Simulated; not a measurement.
System: diamond-type Si, space group Fd-3m, 2 atoms in the primitive cell. The cell is scaled uniformly. PBE, built-in PAW set, no spin polarisation, no spin-orbit coupling, 12×12×12 k mesh, 420 eV cutoff, Fermi-Dirac smearing of 0.08 eV.

At 2.0 GPa the lowest conduction levels at the points plotted lie 2.56 eV (Γ) and 0.57 eV (the mesh minimum) above the valence top at Γ.

**How does each level move from −2.3 GPa to 7.6 GPa?**

Γ rises by 0.04 eV and the mesh minimum falls by 0.19 eV. Straight lines through the points have slopes of +4 at Γ and −18 at the mesh minimum (meV per GPa).

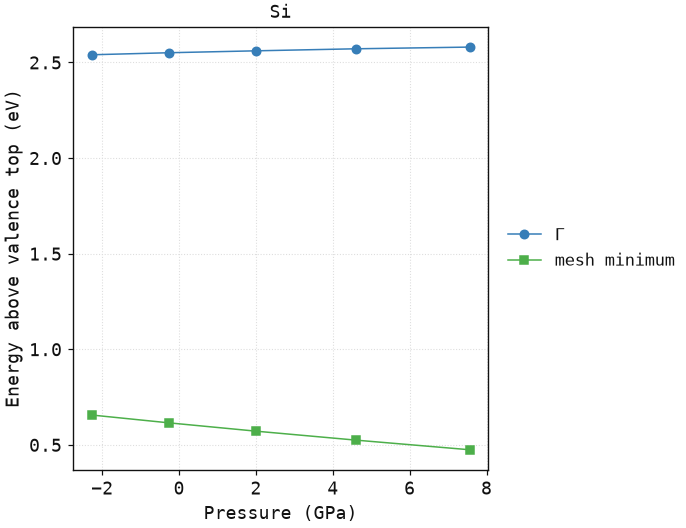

Lowest conduction level at Γ, counted from the valence-band top at Γ, and the lowest one over the whole k mesh (the mesh minimum, which lies off that point).

| pressure | Γ (eV) | mesh minimum (eV) | volume (Å³/atom) |
| --- | --- | --- | --- |
| −2.3 GPa | 2.54 | 0.66 | 21.02 |
| −0.3 GPa | 2.55 | 0.61 | 20.52 |
| 2.0 GPa | 2.56 | 0.57 | 20.02 |
| 4.6 GPa | 2.57 | 0.52 | 19.52 |
| 7.6 GPa | 2.58 | 0.47 | 19.02 |

LDA, GGA and most meta-GGA functionals understate gaps.

Cost: 5 timed runs behind this (inputs of 2 atoms) took 1.7 to 27 s of wall time each (median 1.8 s), on one thread (processor not recorded). The program was a development build.
